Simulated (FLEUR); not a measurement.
# Energy of Pd along an even scaling of the cell

System: Pd (Fm-3m, 1 atom in the cell).
Method: Kohn-Sham DFT of a periodic cell, Xalpha, all-electron, no spin polarisation (FLEUR MaX-R8.1 (later development tree)).

The 5 runs differ only in the geometry, by an even scaling of the cell at fixed fractional positions. The structure derives from an entry of the Crystallography Open Database.

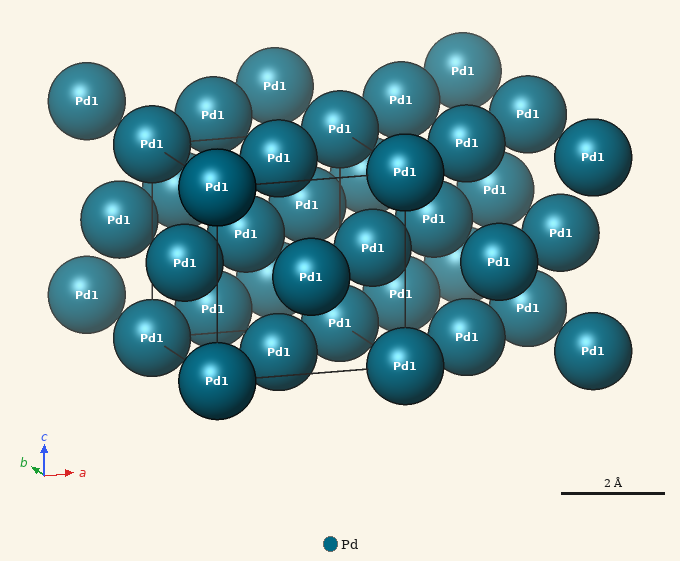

Figure 1. The structure of run 3 (spheres-only view of the cell 4 times as large as that of the calculation, set on its symmetry axes, repeated 2 × 2 × 1, seen slightly off an axis; atoms are numbered from 1 in the order of the input).

### Input of run 3
```
<?xml version="1.0" encoding="UTF-8" standalone="no"?>
<fleurInput fleurInputVersion="0.39">
   <comment>
      Pd                                                                                                  
   </comment>
   <calculationSetup>
      <cutoffs Kmax="4.15" Gmax="12.9" GmaxXC="12.9" numbands="0"/>
      <scfLoop itmax="60" minDistance="0.00001" maxIterBroyd="15" imix="Anderson" alpha="0.05" precondParam="0.0" spinf="2.0" sdNocoIR="T"/>
      <coreElectrons ctail="T" frcor="F" kcrel="0" coretail_lmax="0"/>
      <xcFunctional name="x-a" relativisticCorrections="F"/>
      <magnetism jspins="1"/>
      <soc l_soc="F" theta="0.0" phi="0.0" spav="F"/>
      <expertModes spex="0" secvar="F"/>
      <geometryOptimization l_f="F" forcealpha="1.0" forcemix="BFGS" epsdisp="0.00001" epsforce="0.00001"/>
      <ldaU l_linMix="F" mixParam="0.05" spinf="1.0"/>
   </calculationSetup>
   <cell>
      <bzIntegration valenceElectrons="18.0" mode="hist" fermiSmearingEnergy="0.00183747">
         <kPointListSelection listName="default-1"/>
         <!-- k-points included here -->
         <xi:include xmlns:xi="http://www.w3.org/2001/XInclude" href="kpts.xml"> </xi:include>
      </bzIntegration>
      <!-- symmetry operations included here -->
      <xi:include xmlns:xi="http://www.w3.org/2001/XInclude" href="sym.xml"> </xi:include>
      <bulkLattice scale="1.0000000000">
         <bravaisMatrix>
            <row-1>    0.0000000000000000     3.6783519015338997     3.6783519015338997</row-1>
            <row-2>    3.6783519015338997     0.0000000000000000     3.6783519015338997</row-2>
            <row-3>    3.6783519015338997     3.6783519015338997     0.0000000000000000</row-3>
         </bravaisMatrix>
      </bulkLattice>
   </cell>
   <atomSpecies>
      <species name="Palladium (Pd)" element="Pd" atomicNumber="46">
         <mtSphere radius="2.36" gridPoints="797" logIncrement="0.016"/>
         <atomicCutoffs lmax="10" lnonsphr="8"/>
         <electronConfig flipSpins="F">
            <coreConfig>(1s1/2) (2s1/2) (2p1/2) (2p3/2) (3s1/2) (3p1/2) (3p3/2) (3d3/2) (3d5/2)</coreConfig>
            <valenceConfig>(4s1/2) (4p1/2) (4p3/2) (5s1/2) (4d3/2) (4d5/2)</valenceConfig>
            <stateOccupation state="(5s1/2)" spinUp="0.500000" spinDown="0.500000"/>
            <stateOccupation state="(4d3/2)" spinUp="1.800000" spinDown="1.800000"/>
            <stateOccupation state="(4d5/2)" spinUp="2.700000" spinDown="2.700000"/>
         </electronConfig>
         <energyParameters s="5" p="5" d="4" f="4"/>
         <lo type="SCLO" l="0" n="4" eDeriv="0"/>
         <lo type="SCLO" l="1" n="4" eDeriv="0"/>
         <lo type="SCLO" l="1" n="4" eDeriv="1"/>
         <lo type="SCLO" l="2" n="4" eDeriv="2"/>
         <lo type="SCLO" l="3" n="4" eDeriv="2"/>
      </species>
   </atomSpecies>
   <atomGroups>
      <atomGroup species="Palladium (Pd)">
         <relPos label="                   1">.0000000000 .0000000000 .0000000000</relPos>
         <force calculate="T" relaxXYZ="TTT"/>
      </atomGroup>
   </atomGroups>
   <output dos="F" band="F" slice="F">
      <checks vchk="F" cdinf="F"/>
      <bandDOS minEnergy="-.5*Htr" maxEnergy="0.5*Htr" sigma="0.015" storeEVData="T"/>
      <vacuumDOS vacdos="F" integ="F" star="F" nstars="0" locx1="0.0" locy1="0.0" locx2="0.0" locy2="0.0" nstm="0" tworkf="0.0"/>
      <unfoldingBand unfoldBand="F" supercellX="1" supercellY="1" supercellZ="1"/>
      <plotting iplot="0" polar="F">
         <plot TwoD="T" vec1="  1.0  0.0  0.0" vec2="  0.0  1.0  0.0" vec3="  0.0  0.0  1.0" zero="  0.0  0.0  0.0" file="plot"/>
      </plotting>
      <chargeDensitySlicing numkpt="0" minEigenval="0.0" maxEigenval="0.0" nnne="0" pallst="F"/>
      <specialOutput eonly="F"/>
      <moessbauerParams electricFieldGradient="T" isomerShift="T" coreHyperfine="T" valenceHyperfine="T"/>
      <magneticCircularDichroism mcd="F" energyLo="-10.0" energyUp="0.0"/>
   </output>
  <!-- We include the file relax.xml here to enable relaxations (see documentation) -->
  <xi:include xmlns:xi="http://www.w3.org/2001/XInclude" href="relax.xml"> <xi:fallback/> </xi:include>
</fleurInput>
```

Command:
```bash
inpgen -f crystal.txt -profile fastHighL; fleur_MPI
```

Run 2 has the same physical settings and fractional positions; its lattice vectors (Å) are:
```
   0.000000    1.920193    1.920193
   1.920193    0.000000    1.920193
   1.920193    1.920193    0.000000
```

### Results, with one run withheld

```csv
run,volume per atom (Å³),"free energy per atom, from the lowest run given (meV)"
1,13.865,41.71
2,14.160,?
3,14.750,0.00
4,15.340,11.55
5,15.635,26.37
```

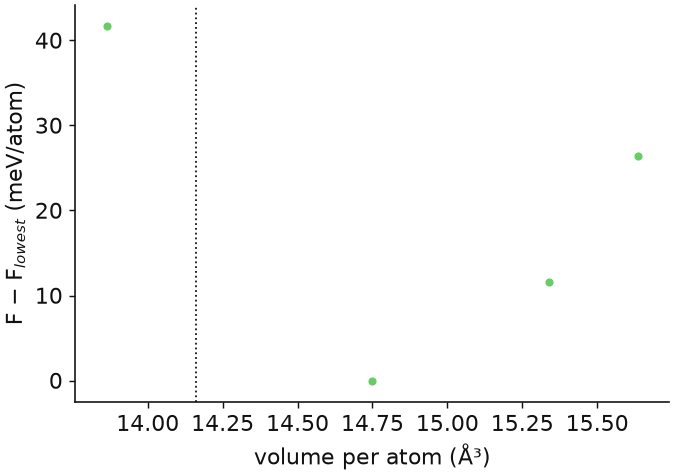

Figure 2. Free energy per atom of the runs given; the dotted line marks run 2.

Fit the runs given and predict run 2.

A quadratic polynomial in V^(−2/3) (the Birch–Murnaghan form), fitted to the 4 runs given, misses them by at most 0.21 meV per atom. With x = V^(−2/3) − 0.16536 Å⁻², it reads F = 0.1585 − 739.4 x + 7.5749e+05 x² (meV per atom). At run 2 it gives 18.96 meV per atom, and the run itself gives 18.44. The fit has its minimum at 14.806 Å³ per atom, where V d²F/dV² gives 200 GPa: the bulk modulus at this level, since symmetry fixes the shape and the positions.

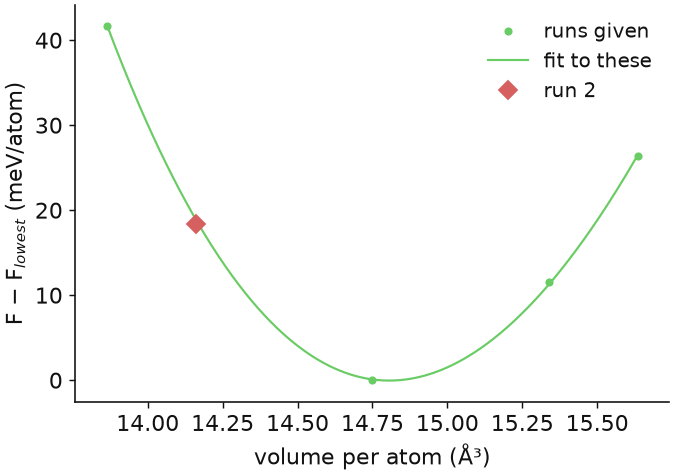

Figure 3. The fit and the withheld run.

### Output (run 2)
```
Welcome to FLEUR        (www.flapw.de)
      MaX-Release 8.1          (www.max-centre.eu)

 ========== k-point set info ==========
 Selected k-point list: default-1
 k-point list type: mesh
 12 x 12 x 12
 Number of k points: 72

 ------------Calculation Setup---------------------------
 Number of MPI-tasks      :            1
 Number of PE/node        :            1
 Number of OMP-threads    :            1
 Most efficient MPI parallelization for:
           1           2           3           4           6           8           9          12          18          24          36          72
 Additional eigenvalue parallelization possible
 Number of basis functions:          160
 Approximate size of matrices (H+S) per k-point:         0.000 GB
 --------------------------------------------------------

 Iteration:     1   Distance:      15.03555780 me/bohr^3

 Iteration:     2   Distance:      12.99093356 me/bohr^3

 Iteration:     3   Distance:       4.77377264 me/bohr^3

 Iteration:     4   Distance:       2.45250263 me/bohr^3

 Iteration:     5   Distance:       1.95010824 me/bohr^3

 Iteration:     6   Distance:       0.48152384 me/bohr^3

 Iteration:     7   Distance:       0.15020533 me/bohr^3

 Iteration:     8   Distance:       0.00553869 me/bohr^3

 Iteration:     9   Distance:       0.00373945 me/bohr^3

 Iteration:    10   Distance:       0.00073923 me/bohr^3

 Iteration:    11   Distance:       0.00010622 me/bohr^3

 Iteration:    12   Distance:       0.00001637 me/bohr^3

 Iteration:    13   Distance:       0.00000101 me/bohr^3

 ********************************************************************
 Run finished successfully
 Stop message:
   all done
 ********************************************************************
```

Time and hardware: 5 timed runs behind this (Xalpha equation of state) needed 8 to 10 s of wall time each (median 9.3 s), on one thread of Intel Xeon Platinum 8488C (Sapphire Rapids). The hosts were shared, so the times are rough.
